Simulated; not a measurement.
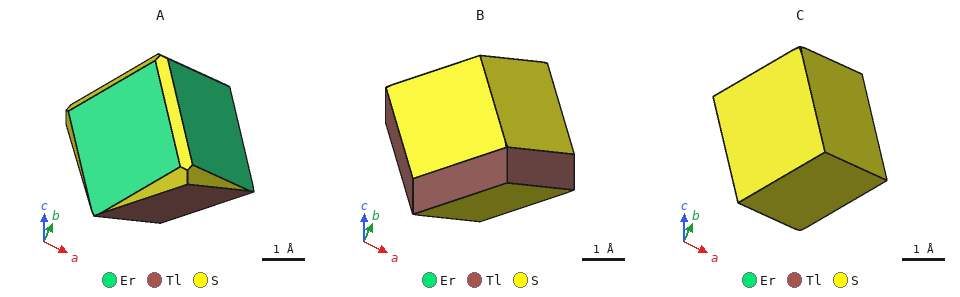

Computed Voronoi cells of the 3 sites of this structure, drawn to one scale and in one orientation; each face has the colour of the neighbour behind it.

ErTlS2, space group R-3m:H (No. 166), a = 4.053 Å, b = 4.053 Å, c = 22.104 Å, α = 90.00°, β = 90.00°, γ = 120.00°

| site | Wyckoff | x | y | z |
| --- | --- | --- | --- | --- |
| Er | 3a | 0.0000 | 0.0000 | 0.0000 |
| Tl | 3b | 0.6667 | 0.3333 | 0.8333 |
| S | 6c | 0.3333 | 0.6667 | 0.9344 |

Origin: coordinates from a relaxation with DFT, PBE, PAW with the program's default frozen-core files, scalar-relativistic.

Which cell belongs to which site?

Answer. A is S (15 faces above 1 % of the solid angle, 26.0 Å³, facing Er 50 %, Tl 39 %, S 11 %); B is Tl (12 faces above 1 % of the solid angle, 31.8 Å³, mostly facing S); C is Er (6 faces above 1 % of the solid angle, 21.1 Å³, mostly facing S).

Run time: the run behind this (4 atoms in its input) took 4.3 min of wall time on one thread of Intel Xeon Platinum 8375C (Ice Lake), with a peak memory of 0.89 GiB. The host was shared, so the time is rough. The program was a development build.
